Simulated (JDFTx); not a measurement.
## Run report: AgBr, band-structure run

System: AgBr (Fm-3m, 2 atoms in the cell).
Method: Kohn-Sham DFT of a periodic cell, HLE16, PseudoDojo-SR-PBE-0.5-standard, no spin polarisation (JDFTx 1.7.0 (patched build)).

The structure derives from an entry of the Crystallography Open Database.

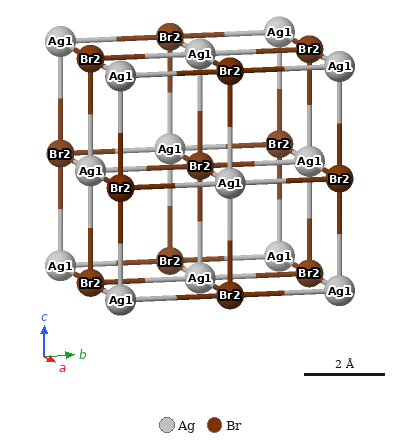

*The structure as given in the input (ball-and-stick view of the cell 4 times as large as that of the calculation, set on its symmetry axes, seen slightly off an axis; atoms are numbered from 1 in the order of the input).*

Near neighbours in the crystal (not all of them lie inside the picture): Ag has 6 Br at 2.87 Å; Br has 6 Ag at 2.87 Å.

## Key numbers

| quantity | value |
| --- | --- |
| outcome | converged |
| space group (tolerance 0.01 Å) | Fm-3m (225) |
| electrons treated | 26 |
| gap on the band path | 2.70 eV |
| hardware | 1 thread of Arm Neoverse V1, 24 GiB of memory available, shared host |
| wall time | 57 s |
| peak memory | 0.14 GiB |

## Input file
```
lattice Face-Centered Cubic 10.8475948732
coords-type Lattice
ion Ag     0.0000000000     0.0000000000     0.0000000000 1
ion Br     0.5000000000     0.5000000000     0.5000000000 1

ion-species pseudo/Ag.upf
ion-species pseudo/Br.upf
elec-cutoff 41 328
elec-ex-corr gga-hle16
elec-smearing Fermi 0.0018374661
elec-n-bands 19
electronic-minimize nIterations 30 energyDiffThreshold 1e-06
davidson-band-ratio 1.3
forces-output-coords Cartesian
include path.kpoints
symmetries none
fix-electron-density run.$VAR

dump-name bands.$VAR
dump End Ecomponents EigStats BandEigs Kpoints Forces
```

## File path.kpoints
```
kpoint +0.0000000000 +0.0000000000 +0.0000000000 0.020000000000
kpoint +0.0714285714 +0.0000000000 +0.0714285714 0.020000000000
kpoint +0.1428571429 +0.0000000000 +0.1428571429 0.020000000000
kpoint +0.2142857143 +0.0000000000 +0.2142857143 0.020000000000
kpoint +0.2857142857 +0.0000000000 +0.2857142857 0.020000000000
kpoint +0.3571428571 +0.0000000000 +0.3571428571 0.020000000000
kpoint +0.4285714286 +0.0000000000 +0.4285714286 0.020000000000
kpoint +0.5000000000 +0.0000000000 +0.5000000000 0.020000000000
kpoint +0.5000000000 +0.0833333333 +0.5833333333 0.020000000000
kpoint +0.5000000000 +0.1666666667 +0.6666666667 0.020000000000
kpoint +0.5000000000 +0.2500000000 +0.7500000000 0.020000000000
kpoint +0.4375000000 +0.3125000000 +0.7500000000 0.020000000000
kpoint +0.3750000000 +0.3750000000 +0.7500000000 0.020000000000
kpoint +0.3281250000 +0.3281250000 +0.6562500000 0.020000000000
kpoint +0.2812500000 +0.2812500000 +0.5625000000 0.020000000000
kpoint +0.2343750000 +0.2343750000 +0.4687500000 0.020000000000
kpoint +0.1875000000 +0.1875000000 +0.3750000000 0.020000000000
kpoint +0.1406250000 +0.1406250000 +0.2812500000 0.020000000000
kpoint +0.0937500000 +0.0937500000 +0.1875000000 0.020000000000
kpoint +0.0468750000 +0.0468750000 +0.0937500000 0.020000000000
kpoint +0.0000000000 +0.0000000000 +0.0000000000 0.020000000000
kpoint +0.0833333333 +0.0833333333 +0.0833333333 0.020000000000
kpoint +0.1666666667 +0.1666666667 +0.1666666667 0.020000000000
kpoint +0.2500000000 +0.2500000000 +0.2500000000 0.020000000000
kpoint +0.3333333333 +0.3333333333 +0.3333333333 0.020000000000
kpoint +0.4166666667 +0.4166666667 +0.4166666667 0.020000000000
kpoint +0.5000000000 +0.5000000000 +0.5000000000 0.020000000000
kpoint +0.5250000000 +0.4500000000 +0.5250000000 0.020000000000
kpoint +0.5500000000 +0.4000000000 +0.5500000000 0.020000000000
kpoint +0.5750000000 +0.3500000000 +0.5750000000 0.020000000000
kpoint +0.6000000000 +0.3000000000 +0.6000000000 0.020000000000
kpoint +0.6250000000 +0.2500000000 +0.6250000000 0.020000000000
kpoint +0.5625000000 +0.2500000000 +0.6875000000 0.020000000000
kpoint +0.5000000000 +0.2500000000 +0.7500000000 0.020000000000
kpoint +0.5000000000 +0.2916666667 +0.7083333333 0.020000000000
kpoint +0.5000000000 +0.3333333333 +0.6666666667 0.020000000000
kpoint +0.5000000000 +0.3750000000 +0.6250000000 0.020000000000
kpoint +0.5000000000 +0.4166666667 +0.5833333333 0.020000000000
kpoint +0.5000000000 +0.4583333333 +0.5416666667 0.020000000000
kpoint +0.5000000000 +0.5000000000 +0.5000000000 0.020000000000
kpoint +0.4791666667 +0.4791666667 +0.5416666667 0.020000000000
kpoint +0.4583333333 +0.4583333333 +0.5833333333 0.020000000000
kpoint +0.4375000000 +0.4375000000 +0.6250000000 0.020000000000
kpoint +0.4166666667 +0.4166666667 +0.6666666667 0.020000000000
kpoint +0.3958333333 +0.3958333333 +0.7083333333 0.020000000000
kpoint +0.3750000000 +0.3750000000 +0.7500000000 0.020000000000
kpoint +0.6250000000 +0.2500000000 +0.6250000000 0.020000000000
kpoint +0.5833333333 +0.1666666667 +0.5833333333 0.020000000000
kpoint +0.5416666667 +0.0833333333 +0.5416666667 0.020000000000
kpoint +0.5000000000 +0.0000000000 +0.5000000000 0.020000000000
```

Run as:
```bash
jdftx -c 1 -i bands.in -o bands.out
```

## The program's output
```
*************** JDFTx 1.7.0 (patched build) ***************

Input parsed successfully to the following command list (including defaults):
[... the input with its defaults ...]

---------- Initializing the Grid ----------
R =
[            0       5.4238       5.4238  ]
[       5.4238            0       5.4238  ]
[       5.4238       5.4238            0  ]
unit cell volume = 319.11
G =
[  -0.579224   0.579224   0.579224  ]
[   0.579224  -0.579224   0.579224  ]
[   0.579224   0.579224  -0.579224  ]
Minimum fftbox size, Smin = [  64  64  64  ]
Chosen fftbox size, S = [  64  64  64  ]

---------- Initializing tighter grid for wavefunction operations ----------
R =
[            0       5.4238       5.4238  ]
[       5.4238            0       5.4238  ]
[       5.4238       5.4238            0  ]
unit cell volume = 319.11
G =
[  -0.579224   0.579224   0.579224  ]
[   0.579224  -0.579224   0.579224  ]
[   0.579224   0.579224  -0.579224  ]
Minimum fftbox size, Smin = [  48  48  48  ]
Chosen fftbox size, S = [  48  48  48  ]

---------- Exchange Correlation functional ----------
Initialized LibXC exchange-correlation functional 'high local exchange 2016'

---------- Setting up pseudopotentials ----------
Width of ionic core gaussian charges (only for fluid interactions / plotting) set to 0

Reading pseudopotential file 'pseudo/Ag.upf':
  'Ag' pseudopotential, 'PBE' functional
  Generated using ONCVPSP code by D. R. Hamann
  19 valence electrons, 4 orbitals, 6 projectors, 1001 radial grid points, with lMax = 2
    4S    l: 0   occupation:  2.0   eigenvalue: -3.493089
    4P    l: 1   occupation:  6.0   eigenvalue: -2.152308
    4D    l: 2   occupation: 10.0   eigenvalue: -0.273545
    5S    l: 0   occupation:  1.0   eigenvalue: -0.161880
  Core radius for overlap checks: 1.53 bohrs.

Reading pseudopotential file 'pseudo/Br.upf':
  'Br' pseudopotential, 'PBE' functional
  Generated using ONCVPSP code by D. R. Hamann
  7 valence electrons, 2 orbitals, 6 projectors, 1001 radial grid points, with lMax = 2
    4S    l: 0   occupation:  2.0   eigenvalue: -0.739928
    4P    l: 1   occupation:  5.0   eigenvalue: -0.288839
  Core radius for overlap checks: 1.88 bohrs.

Initialized 2 species with 2 total atoms.

Folded 50 k-points by 1x1x1 to 50 k-points.

---------- Setting up k-points, bands, fillings ----------
No reducable k-points.
Computing the number of bands and number of electrons
Calculating initial fillings.
nElectrons:  26.000000   nBands: 19   nStates: 50

----- Setting up reduced wavefunction bases (one per k-point) -----
average nbasis = 4001.640 , ideal nbasis = 4001.383

---------- Setting up ewald sum ----------
Optimum gaussian width for ewald sums = 2.463395 bohr.
Real space sum over 1331 unit cells with max indices [  5  5  5  ]
Reciprocal space sum over 2197 terms with max indices [  6  6  6  ]

---------- Allocating electronic variables ----------
Reading n from file 'run.n' ... done
Initializing wave functions:  linear combination of atomic orbitals
Note: number of bands (19) exceeds available atomic orbitals (14)

----------- Band structure minimization -------------
Minimization will be done independently for each quantum number.

---- Minimization of quantum number:     0  [ +0.0000000 +0.0000000 +0.0000000 ]  0.040000000 ----
BandDavidson: Iter:   0  Eband: -0.149191080929294
BandDavidson: Iter:   1  Eband: -0.176918797136996  dEband: -2.772772e-02
BandDavidson: Iter:   2  Eband: -0.181319626185946  dEband: -4.400829e-03
BandDavidson: Iter:   3  Eband: -0.183749083100823  dEband: -2.429457e-03
[... 702 lines of inner loops ...]
BandDavidson: Iter:  10  Eband: -0.186442768805859  dEband: -1.868167e-06
BandDavidson: Iter:  11  Eband: -0.186443410649071  dEband: -6.418432e-07
BandDavidson: Converged (dEband<1.000000e-06)
	FillingsUpdate:  mu: +0.244637619  nElectrons: 26.000000

Dumping 'bands.eigStats' ...
	eMin: -3.177348 at state 0 ( [ +0.000000 +0.000000 +0.000000 ] spin 0 )
	HOMO: +0.192733 at state 26 ( [ +0.500000 +0.500000 +0.500000 ] spin 0 )
	mu  : +0.244638
	LUMO: +0.292057 at state 20 ( [ +0.000000 +0.000000 +0.000000 ] spin 0 )
	eMax: +0.785225 at state 49 ( [ +0.500000 +0.000000 +0.500000 ] spin 0 )
	HOMO-LUMO gap: +0.099324
	Optical gap  : +0.146703 at state 20 ( [ +0.000000 +0.000000 +0.000000 ] spin 0 )
Done!
```
